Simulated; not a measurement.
# Single-point calculation of PtS$_{2}$

PtS$_{2}$ (slab, 6 atoms in the cell), computed with DFT PBE+D3(BJ), scalar-relativistic, plane waves, PAW, PAW set soft_1, no spin polarisation.

The structure derives from an entry of the Crystallography Open Database. Figures and captions count atoms from 1; the log counts them from 0 in places.

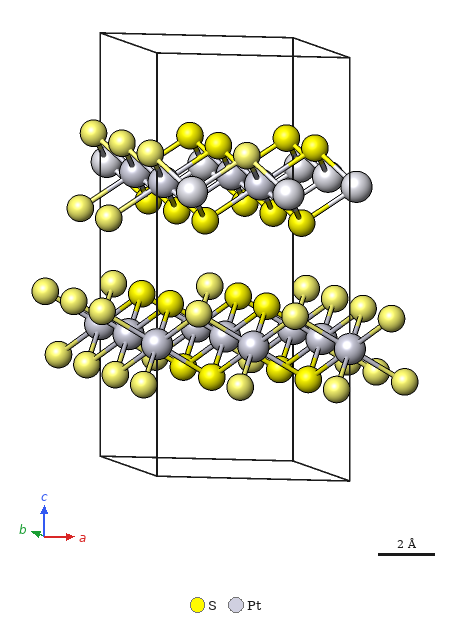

The input geometry (ball-and-stick view of the 2 × 2 repeat of the cell, with the vacuum cut short, seen slightly off an axis; neighbours outside the cell are drawn fainter). Near neighbours in the crystal (not all of them lie inside the picture): S has 3 Pt at 2.39 Å; Pt has 6 S at 2.39 Å.

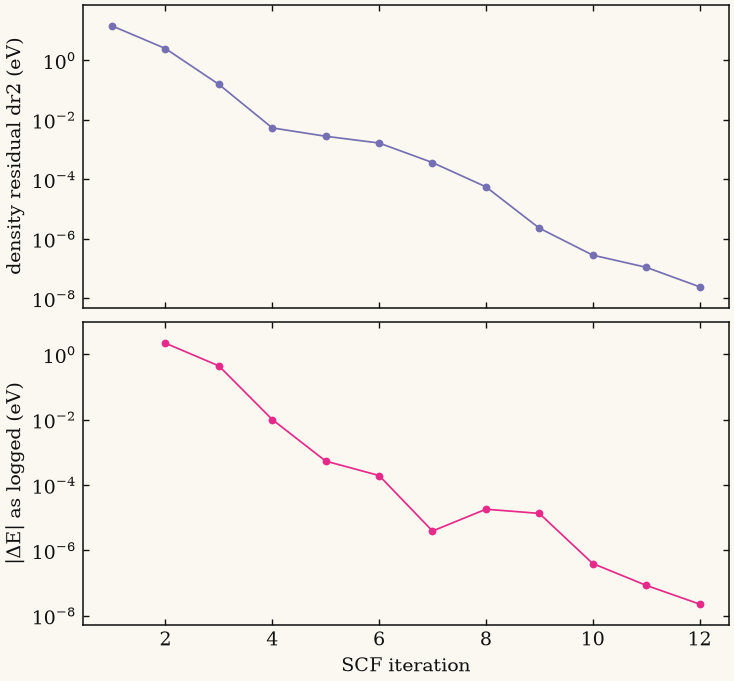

Convergence of the self-consistent field: density residual dr2 and size of the energy change against the SCF iteration. The residual falls at every step.

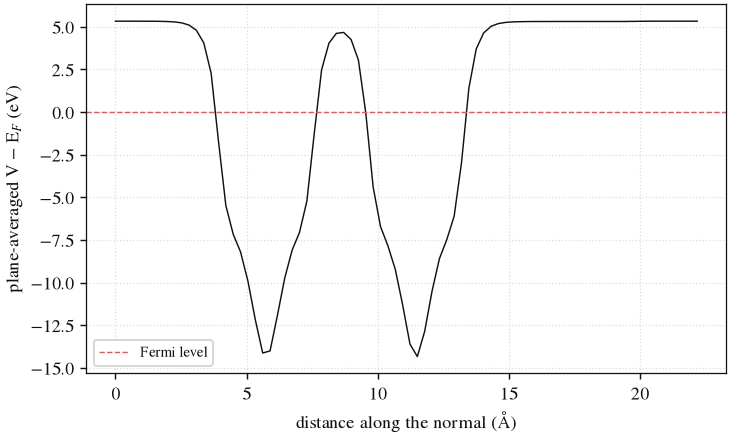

Plane average of the electrostatic potential energy of an electron across the cell, from the Fermi level. The vacuum level lies 5.31 eV above the Fermi level.

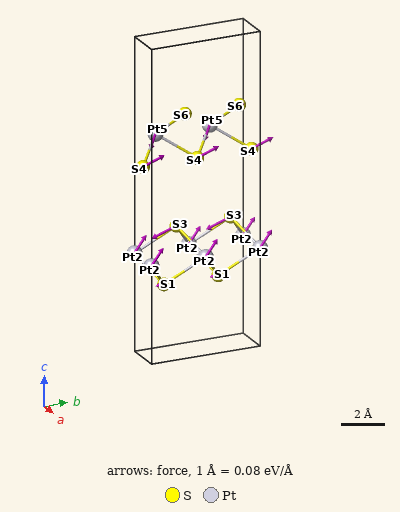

Forces on the atoms as pink arrows (ball-and-stick view of the 1 × 2 repeat of the cell, with the vacuum cut short, seen slightly off an axis; atoms are numbered from 1 in the order of the input). The largest act on S3 (0.11 eV/Å); S4 (0.09 eV/Å); Pt2 (0.08 eV/Å); Pt5 (0.07 eV/Å), among others. The geometry is not a stationary point of this energy.

These pictures come from the run below.

## Input
```yaml
crystal:
  lattice:
    - [3.5415269801, 0.0, 0.0]
    - [-1.7707634901, 3.067052333, 0.0]
    - [0.0, 0.0, 22.4670671688]
  atoms:
    - { symbol: S, position: [0.6666666667, 0.3333333333, 0.2002931654] }
    - { symbol: Pt, position: [0.0, 0.0, 0.255563699] }
    - { symbol: S, position: [0.3333333333, 0.6666666667, 0.3108342327] }
    - { symbol: S, position: [0.5, 1.0, 0.4550453118] }
    - { symbol: Pt, position: [1.1666666667, 1.3333333333, 0.5103158454] }
    - { symbol: S, position: [0.8333333333, 0.6666666667, 0.5655863791] }
basis:
  ecutwfc: 420
kpoints:
  mp_grid: { grid: [9, 9, 1] }
hamiltonian:
  xc: pbe
  pseudopotentials: { kind: paw, paw: { folder: soft_1 } }
  dispersion: d3bj
scf:
  occupations: { method: gaussian, width: 0.05 }
output:
  forces: true
  eigenvalues: true
efield:
  axis: 3
  dipole_correction: true
  ramp_width: 0.04
```

Run as:
```bash
dft run input.yaml --threads 1 --pin off --max-ram 3072MiB --backend cpu --events-out ev --progress --plain --runs-dir out
```

## The program's output
```
Engine: dft, x86_64-unknown-linux-gnu
Pseudopotentials: kind: paw
Pseudopotential: S, paw, valence charge 6, recommended cutoff 420 eV (normal), [file]
Pseudopotential: Pt, paw, valence charge 18, recommended cutoff 420 eV (normal), [file]
Functional definition: PBE
  parameter kappa = 0.804
  parameter beta = 0.06672455060314922
  exchange = pbe_x(kappa = kappa, mu = beta*pi^2/3)
  correlation = pbe_c(beta = beta)
Crystal: 6 atoms, lattice volume = 244.038 Å³
Basis set: ecut = 420 eV, 4713 PW (Γ), exchange–correlation on 48×48×320 points (8 copies of the dense FFT grid, shifted against one another)
Bands: 36, of which v1, the nominal top of the filled ones, is band 30 counted from 1 (29 counted from 0)
Symmetry: 2 space group operations
Space group: Cm (ITA 8), of the structure as read, at distance tolerance 6.2e-5 Å
k-points: 25 of 81 (time reversal used)
Non-local potential: S, projectors of the file, l = 0: 2, l = 1: 2, l = 2: 1
Non-local potential: Pt, projectors of the file, l = 0: 3, l = 1: 2, l = 2: 2, l = 3: 1
PAW form: soft (Blöchl's): semilocal exchange-correlation on the pseudo side does not see the compensation charge
PAW one-centre angular grid: S, 110 points (default); XC on 64 Gauss nodes
PAW one-centre angular grid: Pt, 590 points (default); XC on 64 Gauss nodes
Initial density: superposition of atomic densities (neutral atoms: chi_scale 0, normalization atom)
Initial wavefunctions: pseudopotential atomic-orbital guess
Functional: x = pbe(κ = 0.804, μ = 0.2195149727645171), c = pbe(β = 0.06672455060314922)
SCF iter   1: F=—  HF=-28664.410937 eV  |F-HF|=—  |Δ(HF+E_count)|=         —  Δρ=6.92e-2  dr2=1.43e1  ethr=3.10e-3  p=0.000 e·Å  D=4.01e-6 V/Å  ΔV_dip=-0.00 eV  dr2_dipole=1.16e-5  V_vac-E_F(+/−)=4.77/4.77 eV  ⟨swp⟩=11.4  Hψ=5114  notcnv=0
efield: sawtooth ramp at fractional position 0.8629 (placed from the atoms, in the widest stretch of the axis that holds none; the zero of the levels goes with the place), width 0.0400; the density the first Hamiltonian is built on has a dipole p = 0.000 e·Å; the dipole correction subtracts the counter field D = 4.01e-6 V/Å, which shifts the + side's vacuum level by -0.00 eV against the − side's; the planar-averaged density in the ramp window peaks in size at 5.5e-6 e/Å³
preconditioner: auto → Resta (q_TF=auto, 2.159 Å⁻¹)  ε∞=4.4  [insulator: Δε(μ)=1.474 eV  Ē_g=8.494 eV  σ=0.050 eV  W_gap=1.00  n_scr=44 (ndim 8)  ℏωp=15.8 eV  f_vac=0.494  D(μ)=0.00/eV (n_scr^D=0)  ε∞_Penn≈4.4  vacuum switching on, ρ_ref=5.2e-3 e/Å³]
SCF iter   2: F=—  HF=-28662.206288 eV  |F-HF|=—  |Δ(HF+E_count)|=    2.20e0  Δρ=2.71e-2  dr2=2.48e0  ethr=3.10e-3  p=0.001 e·Å  D=4.79e-4 V/Å  ΔV_dip=-0.01 eV  dr2_dipole=3.67e-6  V_vac-E_F(+/−)=5.73/5.74 eV  ⟨swp⟩=3.7  Hψ=2444  notcnv=0  defer=50
SCF iter   3: F=—  HF=-28661.762667 eV  |F-HF|=—  |Δ(HF+E_count)|=   4.44e-1  Δρ=1.30e-2  dr2=1.55e-1  ethr=3.10e-3  p=0.000 e·Å  D=3.06e-4 V/Å  ΔV_dip=-0.01 eV  dr2_dipole=4.09e-6  V_vac-E_F(+/−)=5.50/5.50 eV  ⟨swp⟩=2.9  Hψ=1561  notcnv=0  defer=50
SCF iter   4: F=—  HF=-28661.752559 eV  |F-HF|=—  |Δ(HF+E_count)|=   1.01e-2  Δρ=1.12e-3  dr2=5.34e-3  ethr=2.59e-4  p=0.002 e·Å  D=1.42e-3 V/Å  ΔV_dip=-0.03 eV  dr2_dipole=8.03e-5  V_vac-E_F(+/−)=5.32/5.36 eV  ⟨swp⟩=2.6  Hψ=1485  notcnv=0  defer=50
SCF iter   5: F=—  HF=-28661.753098 eV  |F-HF|=—  |Δ(HF+E_count)|=   5.39e-4  Δρ=5.44e-4  dr2=2.80e-3  ethr=8.89e-6  p=-0.001 e·Å  D=-4.24e-4 V/Å  ΔV_dip=0.01 eV  dr2_dipole=2.49e-4  V_vac-E_F(+/−)=5.36/5.35 eV  ⟨swp⟩=2.2  Hψ=1369  notcnv=0  defer=50
SCF iter   6: F=—  HF=-28661.753293 eV  |F-HF|=—  |Δ(HF+E_count)|=   1.95e-4  Δρ=3.66e-4  dr2=1.66e-3  ethr=4.66e-6  p=0.002 e·Å  D=1.77e-3 V/Å  ΔV_dip=-0.04 eV  dr2_dipole=1.76e-4  V_vac-E_F(+/−)=5.31/5.35 eV  ⟨swp⟩=2.0  Hψ=1101  notcnv=0  defer=50
SCF iter   7: F=—  HF=-28661.753297 eV  |F-HF|=—  |Δ(HF+E_count)|=   3.89e-6  Δρ=1.67e-4  dr2=3.66e-4  ethr=2.76e-6  p=0.001 e·Å  D=1.08e-3 V/Å  ΔV_dip=-0.02 eV  dr2_dipole=2.11e-5  V_vac-E_F(+/−)=5.31/5.34 eV  ⟨swp⟩=1.0  Hψ=850  notcnv=0  defer=50
SCF iter   8: F=—  HF=-28661.753315 eV  |F-HF|=—  |Δ(HF+E_count)|=   1.81e-5  Δρ=7.44e-5  dr2=5.60e-5  ethr=6.10e-7  p=0.001 e·Å  D=1.06e-3 V/Å  ΔV_dip=-0.02 eV  dr2_dipole=1.74e-5  V_vac-E_F(+/−)=5.31/5.34 eV  ⟨swp⟩=2.2  Hψ=1109  notcnv=0  defer=50
SCF iter   9: F=—  HF=-28661.753329 eV  |F-HF|=—  |Δ(HF+E_count)|=   1.35e-5  Δρ=2.37e-5  dr2=2.29e-6  ethr=9.33e-8  p=0.001 e·Å  D=7.35e-4 V/Å  ΔV_dip=-0.02 eV  dr2_dipole=5.16e-8  V_vac-E_F(+/−)=5.31/5.33 eV  ⟨swp⟩=1.8  Hψ=1160  notcnv=0  defer=50
SCF iter  10: F=—  HF=-28661.753329 eV  |F-HF|=—  |Δ(HF+E_count)|=   3.94e-7  Δρ=9.48e-6  dr2=2.84e-7  ethr=3.82e-9  p=0.001 e·Å  D=7.68e-4 V/Å  ΔV_dip=-0.02 eV  dr2_dipole=1.78e-9  V_vac-E_F(+/−)=5.31/5.33 eV  ⟨swp⟩=2.0  Hψ=1381  notcnv=0  defer=50
SCF iter  11: F=—  HF=-28661.753329 eV  |F-HF|=—  |Δ(HF+E_count)|=   8.46e-8  Δρ=5.02e-6  dr2=1.11e-7  ethr=1.67e-10  p=0.001 e·Å  D=7.65e-4 V/Å  ΔV_dip=-0.02 eV  dr2_dipole=5.67e-10  V_vac-E_F(+/−)=5.31/5.33 eV  ⟨swp⟩=16.4  Hψ=4847  notcnv=0
SCF iter  12: F=-28661.753329 eV  HF=-28661.753329 eV  |F-HF|=6.91e-11  |Δ(HF+E_count)|=   2.26e-8  Δρ=2.26e-6  dr2=2.46e-8  ethr=1.67e-10  p=0.001 e·Å  D=7.66e-4 V/Å  ΔV_dip=-0.02 eV  dr2_dipole=2.46e-11  V_vac-E_F(+/−)=5.31/5.33 eV  ⟨swp⟩=5.2  Hψ=3126  notcnv=0
SCF 1 converged in 12 iterations: F = -28661.753329 eV  dr2 = 2.46e-8
  greatest PAW one-centre occupation: 1.000 electrons in one spin orbital (limit 2), on the Pt atom at site 1 (counted from 0), in its partial waves of l = 0
SCF converged after 12 iterations
Free energy (F): -28661.753329 eV
Harris-Foulkes:  -28661.753329 eV  (|F-HF|=6.91e-11)
Internal energy: -28661.753329 eV  (E = F + TS)
E sigma→0 (E₀):  -28661.753329 eV
Fermi energy:    2.079113 eV
Dipole field:    D = 0.000772 V/Å  (p = 0.001041 e·Å, saw-weighted, corrected)
Work function:   Φ+ = 5.3137 eV   Φ− = 5.3311 eV
Levels:          The Fermi level and band energies are counted from a zero that moves with the ramp; work functions are not
--- Per-component energies (eV) ---
  E_band       = -1172.085797
  E_kinetic    = 1611.176007
  E_local      = -39173.814540  (includes V_loc(G=0)·N_el)
  E_nonlocal   = 543.756853
  E_hartree    = 18695.650247
  E_xc         = -818.818830
  E_vxc        = -871.677424  (∫ρ·V_xc dr)
  E_paw        = -21400.806476  (= ΣΔE_a)
  E_vpaw       = -672.825259  (= ΣTr[D̂ρ^β])
  E_aug_tail   = 0.002215  (compensation charges beyond the density's cutoff)
  E_efield     = 0.000000  (sawtooth field / dipole correction)
  E_vefield    = 0.000001  (∫n·V_field dr)
  E_ewald      = 11883.027255
  E_disp       = -1.926061  (pairwise vdW)
  E_smearing   = -0.000000  (= −TS)
  E_closure    = -0.000000  (closes the sum)
  Σ components = -28661.753329   (vs F -28661.753329, Δ=0.00e0)
--- Forces (eV/Å), atoms counted from 1 ---
  atom   1  S      0.00000000    -0.03338986    -0.00553221
  atom   2  Pt    -0.00000000     0.04611566     0.06874280
  atom   3  S      0.00000000    -0.09705506    -0.04634326
  atom   4  S     -0.00000000     0.08497374     0.04129825
  atom   5  Pt     0.00000000    -0.02164173    -0.06220430
  atom   6  S     -0.00000000     0.02099887     0.00404576
  max |Σ_I F_I| component: 7.05e-6 eV/Å
--- Band table (eV; the first three rows and the last of 25) ---
  k-point 0: bands = ["-97.5540", "-97.5387", "-51.7016", "-51.6994", "-51.6866", "-51.6833", "-51.6176", "-51.6024", "-13.0537", "-12.9847", "-10.8785", "-10.7243", "-4.5157", "-4.5128", "-4.4990", "-4.4964", "-4.4245", "-4.0569", "-1.8432", "-1.8422", "-1.8275", "-1.8264", "-0.2601", "0.2498", "0.2682", "0.7759", "0.7803", "0.8000", "0.8202", "0.9852", "4.2471", "4.2667", "4.2978", "4.3186", "6.5493", "6.7244"]
  k-point 1: bands = ["-97.5539", "-97.5386", "-51.7042", "-51.7000", "-51.6873", "-51.6859", "-51.6173", "-51.6021", "-12.8984", "-12.8293", "-10.9057", "-10.7640", "-4.5364", "-4.4784", "-4.4180", "-4.4039", "-4.2553", "-3.9147", "-2.0898", "-2.0724", "-1.9636", "-1.9455", "-0.4658", "-0.3015", "0.1800", "0.8068", "0.8389", "0.8874", "0.9492", "1.3728", "3.5616", "3.6554", "4.0465", "4.1360", "6.8877", "7.0324"]
  k-point 2: bands = ["-97.5538", "-97.5385", "-51.7108", "-51.7017", "-51.6925", "-51.6890", "-51.6165", "-51.6012", "-12.4685", "-12.3994", "-10.9755", "-10.8640", "-4.5030", "-4.3701", "-4.1939", "-4.1787", "-3.8493", "-3.5824", "-2.8630", "-2.8263", "-2.1262", "-2.1051", "-0.9678", "-0.8716", "0.4341", "0.7446", "0.7977", "0.8010", "0.8718", "1.2699", "2.7542", "3.0555", "3.8020", "3.9122", "7.4221", "7.5533"]
  k-point 24: bands = ["-97.5536", "-97.5383", "-51.7165", "-51.7095", "-51.7037", "-51.6912", "-51.6150", "-51.5998", "-11.6094", "-11.5336", "-11.0919", "-11.0136", "-4.4639", "-4.4313", "-4.1839", "-4.0613", "-3.5095", "-3.4485", "-2.9202", "-2.7678", "-2.7527", "-2.6038", "-0.9774", "-0.9526", "-0.5893", "-0.4683", "-0.1966", "0.0504", "0.8198", "1.0806", "2.8169", "3.0867", "3.5337", "3.7774", "7.7202", "7.8962"]
```

## Results in brief

| quantity | value |
| --- | --- |
| outcome | converged |
| electrons treated | 60 |
| free energy | −28661.7533 eV |
| vacuum level above the Fermi level, top face | 5.31 eV |
| vacuum level above the Fermi level, bottom face | 5.33 eV |
| Fermi energy | 2.079 eV |
| gap on the k-point mesh | 1.29 eV |
| vacuum level above the Fermi level (upper face) | 5.31 eV |
| largest force (length of the vector) | 0.108 eV/Å |
| hardware | 1 thread of Intel Xeon (Sapphire Rapids), 64 GiB of memory available, shared host |
| wall time | 17 s |
| peak memory | 0.53 GiB |

## Remarks

Spin–orbit coupling is left out, which matters for Pt.
